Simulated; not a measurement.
A series of calculations on Ti

Part 1: Relaxation

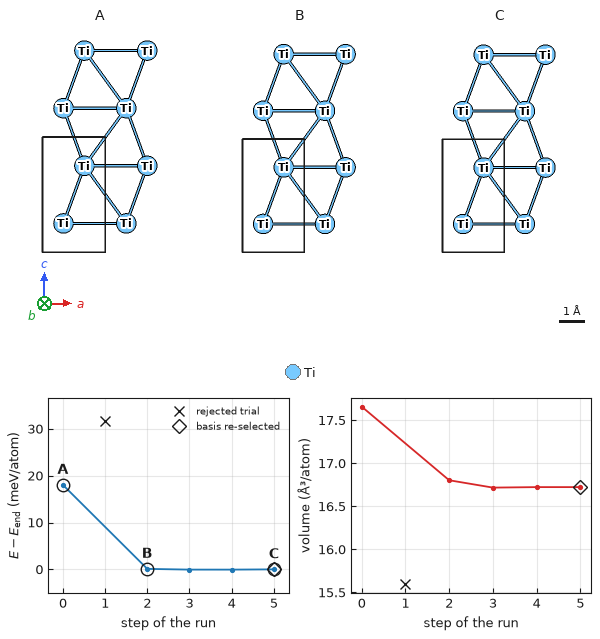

Frames of a relaxation of a crystal of Ti (set up in P6_3/mmc), marked on the history of the run. A ball-and-stick model of the cell of the calculation, repeated 2 × 1 × 2 with one cell outlined, seen along the b axis.

Computed with DFT PBEsol, scalar-relativistic, plane waves, PAW. (plane-wave cutoff 420 eV; k-point mesh 18 × 18 × 10; occupations gaussian; smearing width 0.1 eV; no spin polarisation; cell and atoms relaxed; force threshold 0.005 eV/Å; at most 80 steps)

> Describe the path.

The atoms keep their places relative to the cell (all moves are under 0.005 Å). The drawn cell changes as follows: a = b 2.950 → 2.900 Å (−1.7 %), c 4.686 → 4.591 Å (−2.0 %); the volume changes by −5.3 %. Near-neighbour distances that change, for instance: Ti–Ti 2.897 → 2.841 Å, Ti–Ti 2.950 → 2.900 Å. The space group stays P6_3/mmc (No. 194). The energy falls by 18.0 meV per atom in 3 accepted moves (5 points after the start). All forces vanish by symmetry, so only the cell relaxes. The pressure goes from −5.91 to 0.01 GPa. The line search rejected the trial step at point 1 of the run, counted from 0. The SCF was repeated once at an unchanged geometry on a basis and grid sized afresh for the cell, which shifted the energy by 0.1 meV per atom at most. The run took 20 s on 1 thread of Intel(R) Xeon(R) 6975P-C (Granite Rapids), with other jobs on the host, peak memory 0.47 GiB. Energy changes below include the shifts from bases selected anew. From step 0 to 2: volume −4.8 %, energy −17.9 meV per atom. From step 2 to 5: volume −0.5 %, energy −0.1 meV per atom.

Part 2: Relaxation

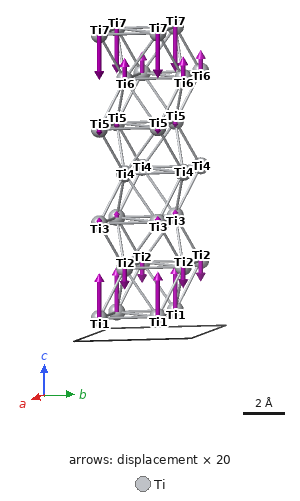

A relaxation of a slab of composition Ti (cut from the P6_3/mmc phase). The starting structure is drawn; purple arrows show the displacements, magnified 20 times.

A ball-and-stick model of the 2 × 2 repeat of the cell, outlined in the plane, without the vacuum, seen slightly off an axis.

Case: (0 0 1) slab, atoms relaxed. The slab is the (0 0 1) face of Ti.

All numbers below come from DFT PBE, scalar-relativistic, plane waves, PAW.

Input
```yaml
crystal:
  lattice:
    - [2.9384580613, 0.0, 0.0]
    - [-1.4692290307, 2.5447793291, 0.0]
    - [0.0, 0.0, 28.9519020424]
  atoms:
    - { symbol: Ti, position: [0.6666666667, 0.3333333333, 0.2590503377] }
    - { symbol: Ti, position: [0.3333333333, 0.6666666667, 0.3393668918] }
    - { symbol: Ti, position: [0.6666666667, 0.3333333333, 0.4196834459] }
    - { symbol: Ti, position: [0.3333333333, 0.6666666667, 0.5] }
    - { symbol: Ti, position: [0.6666666667, 0.3333333333, 0.5803165541] }
    - { symbol: Ti, position: [0.3333333333, 0.6666666667, 0.6606331082] }
    - { symbol: Ti, position: [0.6666666667, 0.3333333333, 0.7409496623] }
basis:
  ecutwfc: 420
kpoints:
  mp_grid: { grid: [12, 12, 1] }
hamiltonian:
  xc: pbe
scf:
  occupations: { method: gaussian, width: 0.1 }
output:
  forces: true
  eigenvalues: true
  write_density: true
  write_potential: true
  elf: true
  volumetric_format: npy
relax:
  adjacent_minimum: "off"
  f_tol: 0.02
  max_steps: 60
efield:
  axis: 3
  dipole_correction: true
  ramp_width: 0.04
```

Launched with:
```bash
dft run input.yaml --threads 1 --pin off --max-ram 2560MiB --backend cpu --events-out ev --progress --plain --runs-dir out
```

What did the optimiser do to the structure, and how much energy did it gain?

Answer. The largest moves, 0.11 Å, are those of Ti1 and Ti7. Ti7 goes along the normal (−c). The cell stays as it was. Some distances before and after: Ti1–Ti2 2.878 → 2.747 Å, Ti2–Ti3 2.878 → 2.934 Å, Ti3–Ti4 2.878 → 2.866 Å. After 3 geometry steps the energy has fallen by 0.109 eV per cell of the calculation. The largest force component goes from 0.63 to 0.012 eV/Å. Cost: 67 s on 1 thread of Intel(R) Xeon(R) Platinum 8488C (Sapphire Rapids) (shared host), peak memory 0.55 GiB.

Part 3: Scan

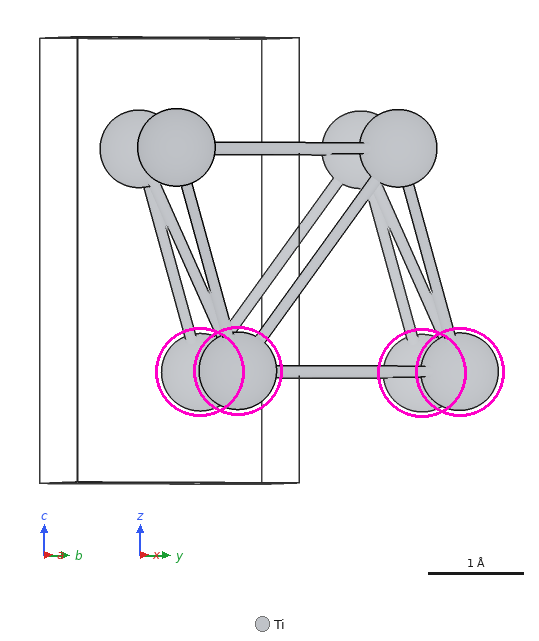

A scan of solid Ti (P6_3/mmc): Ti1 (one in each cell of 2 atoms) is moved over the plane of the Cartesian directions y and z, all else fixed. The picture shows the reference cell. The ringed atoms are those of the scanned coordinate. A ball-and-stick model of the cell of the calculation, repeated 2 × 2 × 1 with one cell outlined, seen nearly along the normal of the scanned plane.

The calculation used DFT PBEsol, scalar-relativistic, plane waves, PAW. (plane-wave cutoff 420 eV; k-point mesh 18 × 18 × 10; occupations gaussian; smearing width 0.15 eV; no spin polarisation). Energies (free energies at the smearing named) are counted from the cell as listed in its source, which wasn't relaxed.

```
Ti
1.0
     2.95000    0.00000    0.00000
    -1.47500    2.55477    0.00000
     0.00000    0.00000    4.68600
Ti
2
Direct
  0.33333 0.66667 0.25000
  0.66667 0.33333 0.75000
```

### Give the energy at each point on a grid with rows −0.450, −0.225, 0.000, 0.225, 0.450 and columns −0.450, −0.225, 0.000, 0.225, 0.450 (displacement along y (Å); displacement along z (Å)).

Rows: displacement along y (Å); columns: displacement along z (Å); values in meV/cell.

```tsv
	−0.450	−0.225	0.000	0.225	0.450
−0.450	560	185	109	185	560
−0.225	500	114	32	114	500
0.000	481	85	0	85	481
0.225	492	116	35	116	492
0.450	565	210	124	210	565
```

In pairs of (displacement along y (Å); displacement along z (Å)): the lowest computed point lies at (0.000, 0.000) (0 meV/cell), the highest at (0.450, −0.450), (0.450, 0.450) (565 meV/cell).  Over the ranges scanned the energy rises more along the second axis, the displacement along z.

As a map, interpolated between the computed points (dots):

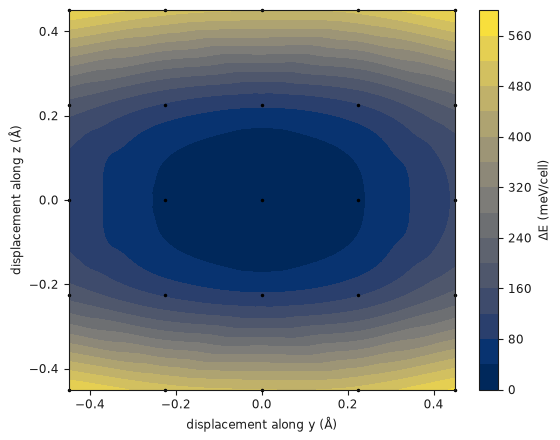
